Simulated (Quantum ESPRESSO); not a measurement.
# TaS2 (P6_3/mmc) in Quantum ESPRESSO: convergence with wavefunction cutoff

Aim: find how far wavefunction cutoff must go before the results for TaS2 settle, at PBEsol. This setting moves, with any that are tied to it; all else stays.

Program: Quantum ESPRESSO 7.5. These are calculated values, not measurements. Logs are shortened: lines on timing, memory, paths and dates and some standing lists are left out, and cuts for length are marked.

## Step 1: The crystal as given

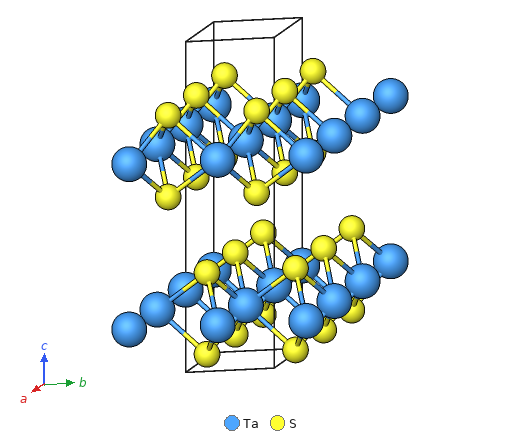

The structure, seen slightly off an axis (tantalum blue, sulfur yellow).

The cell is a database's computed one.

## Step 2: With wavefunction cutoff 23 Ry

Contents of pw.in:

```
&CONTROL
  calculation = 'scf'
  prefix = 'pwscf'
  outdir = './tmp'
  pseudo_dir = './pseudo'
  tprnfor = .true.
  tstress = .true.
  disk_io = 'nowf'
/
&SYSTEM
  ibrav = 0
  nat = 6
  ntyp = 2
  ecutwfc = 23
  nbnd = 34
  occupations = 'smearing'
  smearing = 'gaussian'
  degauss = 0.00999582
/
&ELECTRONS
  conv_thr = 1.2d-09
  electron_maxstep = 120
  mixing_beta = 0.5
/
ATOMIC_SPECIES
Ta   180.9479 Ta.upf
S     32.0600 S.upf
CELL_PARAMETERS angstrom
   3.3385202152    0.0000000000    0.0000000000
  -1.6692601076    2.8912433174    0.0000000000
   0.0000000000    0.0000000000   12.5510734900
ATOMIC_POSITIONS crystal
Ta     0.0000000000    0.0000000000    0.7500000000
Ta     0.0000000000    0.0000000000    0.2500000000
S      0.3333333333    0.6666666667    0.3734672200
S      0.6666666667    0.3333333333    0.8734672200
S      0.6666666667    0.3333333333    0.6265327800
S      0.3333333333    0.6666666667    0.1265327800
K_POINTS automatic
9 9 3 0 0 0
```

Potentials or basis: PseudoDojo 0.4.1 SR PBEsol standard.

The run is started by

```bash
> OMP_NUM_THREADS=1 pw.x -in pw.in > pw.out
```

pw.out:

```text
This program is part of the open-source Quantum ESPRESSO suite
     for quantum simulation of materials; please cite
[... 6 lines left out ...]
     using ibrav=0 with symmetry is DISCOURAGED, use correct ibrav instead

     G-vector sticks info
     --------------------
     sticks:   dense  smooth     PW     G-vecs:    dense   smooth      PW
     Sum         253     253     85                12217    12217    2333

     Using Slab Decomposition

     bravais-lattice index     =            0
     lattice parameter (alat)  =       6.3089  a.u.
     unit-cell volume          =     817.5534 (a.u.)^3
     number of atoms/cell      =            6
     number of atomic types    =            2
     number of electrons       =        50.00
     number of Kohn-Sham states=           34
     kinetic-energy cutoff     =      23.0000  Ry
     charge density cutoff     =      92.0000  Ry
     scf convergence threshold =      1.2E-09
     mixing beta               =       0.5000
     number of iterations used =            8  plain     mixing
     Exchange-correlation= PBESOL
                           (   1   4  10   8   0   0   0)

     celldm(1)=   6.308889  celldm(2)=   0.000000  celldm(3)=   0.000000
     celldm(4)=   0.000000  celldm(5)=   0.000000  celldm(6)=   0.000000

     crystal axes: (cart. coord. in units of alat)
               a(1) = (   1.000000   0.000000   0.000000 )
               a(2) = (  -0.500000   0.866025   0.000000 )
               a(3) = (   0.000000   0.000000   3.759472 )

     reciprocal axes: (cart. coord. in units 2 pi/alat)
               b(1) = (  1.000000  0.577350 -0.000000 )
               b(2) = (  0.000000  1.154701  0.000000 )
               b(3) = (  0.000000 -0.000000  0.265995 )

     PseudoPot. # 1 for Ta read from file:
     Ta.upf
     Pseudo is Norm-conserving + core correction, Zval = 13.0
     Generated using ONCVPSP code by D. R. Hamann
     Using radial grid of 1432 points,  8 beta functions with:
                l(1) =   0
                l(2) =   0
                l(3) =   1
                l(4) =   1
                l(5) =   2
                l(6) =   2
                l(7) =   3
                l(8) =   3

     PseudoPot. # 2 for S  read from file:
     S.upf
     Pseudo is Norm-conserving + core correction, Zval =  6.0
     Generated using ONCVPSP code by D. R. Hamann
     Using radial grid of 1146 points,  6 beta functions with:
                l(1) =   0
                l(2) =   0
                l(3) =   1
                l(4) =   1
                l(5) =   2
                l(6) =   2

     atomic species   valence    mass     pseudopotential
     Ta               13.00   180.94790     Ta( 1.00)
     S                 6.00    32.06000     S ( 1.00)

     24 Sym. Ops., with inversion, found (12 have fractional translation)

   Cartesian axes

     site n.     atom                  positions (alat units)
         1        Ta     tau(   1) = (   0.0000000   0.0000000   2.8196040  )
         2        Ta     tau(   2) = (   0.0000000   0.0000000   0.9398680  )
         3        S      tau(   3) = (  -0.0000000   0.5773503   1.4040396  )
         4        S      tau(   4) = (   0.5000000   0.2886751   3.2837756  )
         5        S      tau(   5) = (   0.5000000   0.2886751   2.3554325  )
         6        S      tau(   6) = (  -0.0000000   0.5773503   0.4756965  )

     number of k points=    24  Gaussian smearing, width (Ry)=  0.0100
                       cart. coord. in units 2pi/alat
        k(    1) = (   0.0000000   0.0000000   0.0000000), wk =   0.0082305
        k(    2) = (   0.0000000   0.0000000   0.0886649), wk =   0.0164609
        k(    3) = (   0.0000000   0.1283001   0.0000000), wk =   0.0493827
        k(    4) = (   0.0000000   0.1283001   0.0886649), wk =   0.0987654
        k(    5) = (   0.0000000   0.2566001   0.0000000), wk =   0.0493827
        k(    6) = (   0.0000000   0.2566001   0.0886649), wk =   0.0987654
[... 16 lines left out ...]
        k(   23) = (   0.3333333   0.5773503   0.0000000), wk =   0.0164609
        k(   24) = (   0.3333333   0.5773503   0.0886649), wk =   0.0329218

     Dense  grid:    12217 G-vectors     FFT dimensions: (  20,  20,  80)

     Initial potential from superposition of free atoms

     starting charge      49.9982, renormalised to      50.0000
     Starting wfcs are   36 randomized atomic wfcs

     Self-consistent Calculation

     iteration #  1     ecut=    23.00 Ry     beta= 0.50
     Davidson diagonalization with overlap
     ethr =  1.00E-02,  avg # of iterations =  3.2

     Threshold (ethr) on eigenvalues was too large:
     Diagonalizing with lowered threshold

     Davidson diagonalization with overlap
     ethr =  5.34E-04,  avg # of iterations =  2.0

     total energy              =    -348.34163330 Ry
     estimated scf accuracy    <       0.28210197 Ry

     iteration #  2     ecut=    23.00 Ry     beta= 0.50
     Davidson diagonalization with overlap
     ethr =  5.64E-04,  avg # of iterations =  2.0

     total energy              =    -348.35746640 Ry
     estimated scf accuracy    <       0.21762400 Ry

     iteration #  3     ecut=    23.00 Ry     beta= 0.50
     Davidson diagonalization with overlap
     ethr =  4.35E-04,  avg # of iterations =  2.0

     total energy              =    -348.40804917 Ry
     estimated scf accuracy    <       0.04938146 Ry
[... 47 lines left out ...]
     total energy              =    -348.41386099 Ry
     estimated scf accuracy    <          1.4E-09 Ry

     iteration # 11     ecut=    23.00 Ry     beta= 0.50
     Davidson diagonalization with overlap
     ethr =  2.84E-12,  avg # of iterations =  4.0

     total energy              =    -348.41386099 Ry
     estimated scf accuracy    <          2.2E-09 Ry

     iteration # 12     ecut=    23.00 Ry     beta= 0.50
     Davidson diagonalization with overlap
     ethr =  2.84E-12,  avg # of iterations =  2.0

     End of self-consistent calculation

          k = 0.0000 0.0000 0.0000 (  1525 PWs)   bands (ev):

   -58.6648 -58.5757 -25.7955 -25.7947 -25.6773 -25.6773 -25.6767 -25.6767
    -5.1992  -5.0187  -3.6760  -3.3733   2.8588   3.7428   6.3043   6.3043
     6.3236   6.3236   6.4943   7.4643   7.4643   7.4833   7.4833   8.4119
     9.5416  10.4544  12.0003  12.0003  12.1240  12.1240  12.1698  12.1698
    12.2423  12.2423

          k = 0.0000 0.0000 0.0887 (  1518 PWs)   bands (ev):

   -58.6186 -58.6012 -25.7958 -25.7948 -25.6766 -25.6766 -25.6763 -25.6763
    -5.1600  -5.0645  -3.5973  -3.4388   3.0377   3.4700   6.3099   6.3099
     6.3225   6.3225   6.9269   7.4675   7.4675   7.4795   7.4795   7.8099
     9.9327  10.3269  12.0137  12.0137  12.0731  12.0731  12.2128  12.2128
    12.2393  12.2393

          k = 0.0000 0.1283 0.0000 (  1523 PWs)   bands (ev):
[... 161 lines left out ...]
   -58.6229 -58.5693 -25.9035 -25.9035 -25.8674 -25.8674 -25.7318 -25.7309
    -3.1740  -3.1740  -2.9354  -2.9354   3.8255   3.8255   4.0975   4.3064
     4.8057   4.8057   5.4260   5.4260   5.9156   6.2995   7.0837   7.0837
     9.4899   9.4899  11.1412  11.1591  13.1260  13.1260  13.5122  13.5122
    14.7737  14.7737

          k = 0.3333 0.5774 0.0887 (  1536 PWs)   bands (ev):

   -58.6021 -58.5988 -25.9035 -25.9035 -25.8672 -25.8672 -25.7318 -25.7317
    -3.1744  -3.1744  -2.9355  -2.9355   3.8176   3.8176   4.1435   4.2510
     4.8558   4.8558   5.3709   5.3709   6.0178   6.2083   7.0976   7.0976
     9.5015   9.5015  11.1281  11.1423  12.9207  12.9207  13.7869  13.7869
    14.6490  14.6490

     the Fermi energy is     8.8219 ev

!    total energy              =    -348.41386099 Ry
     estimated scf accuracy    <          3.7E-11 Ry
     smearing contrib. (-TS)   =      -0.00295444 Ry
     internal energy E=F+TS    =    -348.41090655 Ry

     The total energy is F=E-TS. E is the sum of the following terms:
     one-electron contribution =    -144.11280419 Ry
     hartree contribution      =      89.11517595 Ry
     xc contribution           =     -83.87557647 Ry
     ewald contribution        =    -209.53770184 Ry

     convergence has been achieved in  12 iterations

     Forces acting on atoms (cartesian axes, Ry/au):

     atom    1 type  1   force =     0.00000000    0.00000000   -0.00000000
     atom    2 type  1   force =    -0.00000000   -0.00000000    0.00000000
     atom    3 type  2   force =    -0.00000000   -0.00000000   -0.00012457
     atom    4 type  2   force =     0.00000000   -0.00000000   -0.00012457
     atom    5 type  2   force =     0.00000000    0.00000000    0.00012457
     atom    6 type  2   force =     0.00000000    0.00000000    0.00012457

     Total force =     0.000249     Total SCF correction =     0.000019

     Computing stress (Cartesian axis) and pressure

          total   stress  (Ry/bohr**3)                   (kbar)     P=     -263.00
  -0.00184459  -0.00000000   0.00000000         -271.35       -0.00        0.00
   0.00000000  -0.00184459   0.00000000            0.00     -271.35        0.00
  -0.00000000   0.00000000  -0.00167443           -0.00        0.00     -246.32

=------------------------------------------------------------------------------=
   JOB DONE.
=------------------------------------------------------------------------------=
```

Wall time 39 s (1 thread of Arm Neoverse N1, shared host); peak memory 0.06 GiB.

What came out:

```yaml
Free_energy: -4740.4121 eV
Pressure: -26.3 GPa
Largest_force: 0.003 eV/Å
Band_gap_on_the_k_mesh: none (metal or under the smearing width)
```

## Step 3: With wavefunction cutoff 29 Ry

Changes to pw.in since step 2:

```diff
@@ -13,3 +13,3 @@
   ntyp = 2
-  ecutwfc = 23
+  ecutwfc = 29
   nbnd = 34
```

Potentials or basis: PseudoDojo 0.4.1 SR PBEsol standard.

The run is started by

```bash
> OMP_NUM_THREADS=1 pw.x -in pw.in > pw.out
```

It took 74 s on 1 thread of Arm Neoverse N1, shared host; peak memory 0.08 GiB.

Results:

- Free energy: -4745.0767 eV
- Pressure: -15.0 GPa
- Largest force: 0.049 eV/Å
- Band gap on the k mesh: none (metal or under the smearing width)

## Step 4: With wavefunction cutoff 35 Ry

Changes to pw.in since step 3:

```diff
@@ -13,3 +13,3 @@
   ntyp = 2
-  ecutwfc = 29
+  ecutwfc = 35
   nbnd = 34
```

The run is started by

```bash
> OMP_NUM_THREADS=1 pw.x -in pw.in > pw.out
```

It took 86 s on 1 thread of Arm Neoverse N1, shared host; peak memory 0.1 GiB.

What came out:

```
Free energy            : -4746.9573 eV
Pressure               : -8.2 GPa
Largest force          : 0.067 eV/Å
Band gap on the k mesh : none (metal or under the smearing width)
```

## Step 5: With wavefunction cutoff 41 Ry

Changes to pw.in since step 4:

```diff
@@ -13,3 +13,3 @@
   ntyp = 2
-  ecutwfc = 35
+  ecutwfc = 41
   nbnd = 34
```

The run is started by

```bash
> OMP_NUM_THREADS=1 pw.x -in pw.in > pw.out
```

Wall time 1.7 min (1 thread of Arm Neoverse N1, shared host); peak memory 0.12 GiB.

What came out:

- Free energy: -4747.5761 eV
- Pressure: -4.7 GPa
- Largest force: 0.079 eV/Å
- Band gap on the k mesh: none (metal or under the smearing width)

## Step 6: With wavefunction cutoff 46 Ry

Changes to pw.in since step 5:

```diff
@@ -13,3 +13,3 @@
   ntyp = 2
-  ecutwfc = 41
+  ecutwfc = 46
   nbnd = 34
```

Potentials or basis: PseudoDojo 0.4.1 SR PBEsol standard.

The run is started by

```bash
> OMP_NUM_THREADS=1 pw.x -in pw.in > pw.out
```

Wall time 2.6 min (1 thread of Arm Neoverse N1, shared host); peak memory 0.14 GiB.

Results (log left out):

```yaml
Free_energy: -4747.7246 eV
Pressure: -3.4 GPa
Largest_force: 0.079 eV/Å
Band_gap_on_the_k_mesh: none (metal or under the smearing width)
```

## Step 7: With wavefunction cutoff 52 Ry

Changes to pw.in since step 6:

```diff
@@ -13,3 +13,3 @@
   ntyp = 2
-  ecutwfc = 46
+  ecutwfc = 52
   nbnd = 34
```

The run is started by

```bash
> OMP_NUM_THREADS=1 pw.x -in pw.in > pw.out
```

Wall time 2.7 min (1 thread of Arm Neoverse N1, shared host); peak memory 0.17 GiB.

Results (log left out):

| Property | Result |
| --- | --- |
| Free energy | -4747.7641 eV |
| Pressure | -2.9 GPa |
| Largest force | 0.079 eV/Å |
| Band gap on the k mesh | none (metal or under the smearing width) |

## Step 8: With wavefunction cutoff 58 Ry

Changes to pw.in since step 7:

```diff
@@ -13,3 +13,3 @@
   ntyp = 2
-  ecutwfc = 52
+  ecutwfc = 58
   nbnd = 34
```

The run is started by

```bash
> OMP_NUM_THREADS=1 pw.x -in pw.in > pw.out
```

Run time: 2.8 min. Hardware: 1 thread of Arm Neoverse N1, shared host; peak memory 0.2 GiB.

The run converged. Its results:

```
Free energy            : -4747.7683 eV
Pressure               : -2.9 GPa
Largest force          : 0.079 eV/Å
Band gap on the k mesh : none (metal or under the smearing width)
```

## Step 9: With wavefunction cutoff 70 Ry

Changes to pw.in since step 8:

```diff
@@ -13,3 +13,3 @@
   ntyp = 2
-  ecutwfc = 58
+  ecutwfc = 70
   nbnd = 34
```

Potentials or basis: PseudoDojo 0.4.1 SR PBEsol standard.

The run is started by

```bash
> OMP_NUM_THREADS=1 pw.x -in pw.in > pw.out
```

Wall time 4.4 min (1 thread of Arm Neoverse N1, shared host); peak memory 0.26 GiB.

It converged, with:

* Free energy: -4747.7696 eV
* Pressure: -2.9 GPa
* Largest force: 0.080 eV/Å
* Band gap on the k mesh: none (metal or under the smearing width)

## Step 10: With wavefunction cutoff 87 Ry

Changes to pw.in since step 9:

```diff
@@ -13,3 +13,3 @@
   ntyp = 2
-  ecutwfc = 70
+  ecutwfc = 87
   nbnd = 34
```

The run is started by

```bash
> OMP_NUM_THREADS=1 pw.x -in pw.in > pw.out
```

Run time: 6 min. Hardware: 1 thread of Arm Neoverse N1, shared host; peak memory 0.35 GiB.

Results (log left out):

* Free energy: -4747.7705 eV
* Pressure: -2.9 GPa
* Largest force: 0.080 eV/Å
* Band gap on the k mesh: none (metal or under the smearing width)

## Step 11: The series at a glance

| wavefunction cutoff | energy less the tightest run, at zero smearing (meV/atom) | pressure (GPa) | largest force (eV/Å) | SCF cycles | CPU time (s) | peak memory (GiB) |
| --- | --- | --- | --- | --- | --- | --- |
| 23 Ry | 1226.40 | -26.30 | 0.003 | 12 | 39 | 0.06 |
| 29 Ry | 448.95 | -15.03 | 0.049 | 12 | 74 | 0.08 |
| 35 Ry | 135.53 | -8.25 | 0.067 | 12 | 86 | 0.1 |
| 41 Ry | 32.39 | -4.69 | 0.079 | 12 | 100 | 0.12 |
| 46 Ry | 7.64 | -3.42 | 0.079 | 12 | 150 | 0.14 |
| 52 Ry | 1.07 | -2.93 | 0.079 | 12 | 160 | 0.17 |
| 58 Ry | 0.36 | -2.85 | 0.079 | 12 | 170 | 0.2 |
| 70 Ry | 0.15 | -2.85 | 0.080 | 12 | 260 | 0.26 |
| 87 Ry | 0.00 | -2.85 | 0.080 | 12 | 360 | 0.35 |

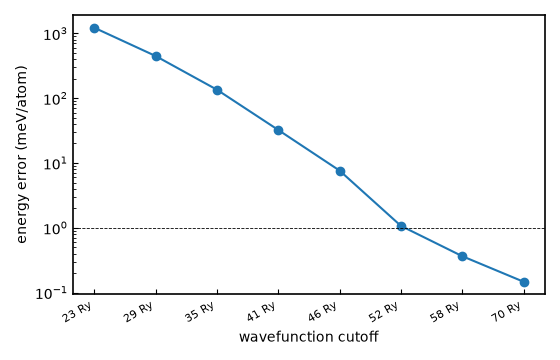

Size of the energy error against the tightest run, which is left out; errors under 0.01 meV/atom are drawn at 0.01, and the dashed line marks 1 meV/atom.

Against the tightest run, the energy stays within 1 meV/atom from 58 Ry on; the pressure stays within 0.1 GPa from 52 Ry on; the largest force stays within 0.005 eV/Å from 41 Ry on. The tightest run that finished is the yardstick and may itself not be fully converged.

Caveats: this functional lacks dispersion, which binds the layers, so pressure and spacing across them come out too large.
